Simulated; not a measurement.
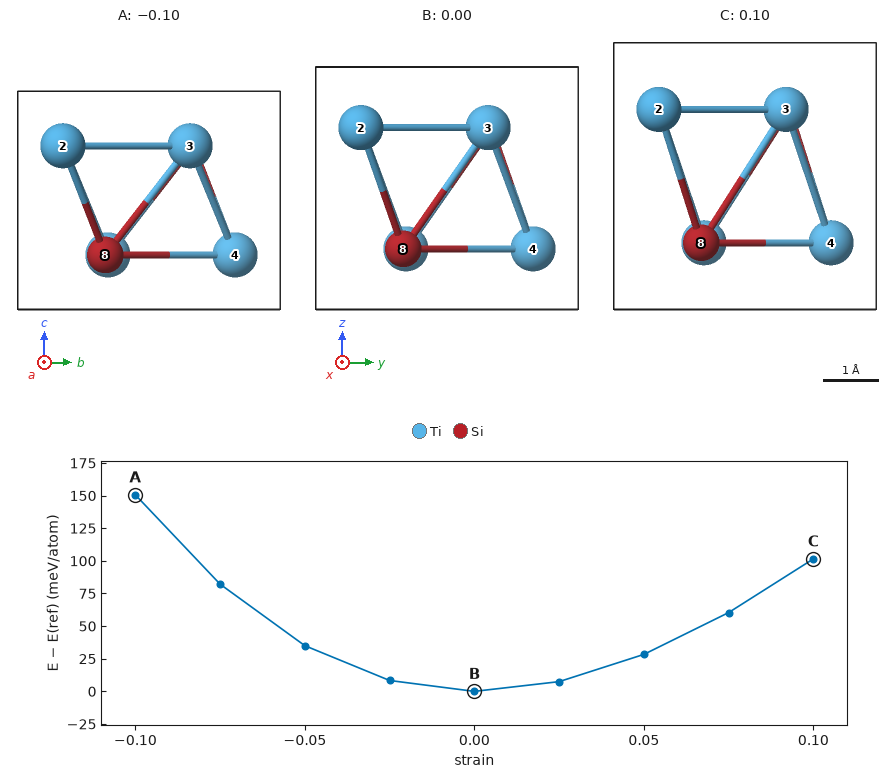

Energy scan for crystalline Ti₃Si (P6_3/mmc), in which the cell is strained along z alone, with the atoms kept at their fractional coordinates. x, y and z are the Cartesian axes of the input. The lettered frames are marked on the plot. The picture is a ball-and-stick view of the cell of the calculation, seen along the a axis.

Method: DFT PBEsol, scalar-relativistic, plane waves, PAW. Set-up: plane-wave cutoff 420 eV; k-point mesh 12 × 12 × 10; occupations gaussian; smearing width 0.15 eV; no spin polarisation. Energies (free energies at the smearing named) are counted from the relaxed crystal.

**Describe the profile.**

The lowest computed point lies at the strain 0.00 (0.0 meV/atom). The end points stand at 150.6 meV/atom (−0.10) and 101.5 meV/atom (0.10). The distortion keeps the space group P6_3/mmc. At the strain −0.10 the cell of the drawing goes c 4.473 → 4.026 Å.

The computed points:

```csv
strain,E − E(ref) (meV/atom)
−0.100,150.6
−0.075,82.1
−0.050,35.0
−0.025,8.3
0.000,0.0
0.025,7.5
0.050,28.3
0.075,60.4
0.100,101.5
```

Cost: 9 of the runs behind this (PBEsol single point; inputs of 8 atoms) took 39 to 57 s of wall time each (median 53 s), on 2 threads of Arm Neoverse N1. Launch command: `dft run input.yaml --threads 2 --pin off --max-ram 5120MiB --backend cpu --events-out ev --progress --plain --runs-dir out`. The hosts were shared with other jobs. The program was a development build.
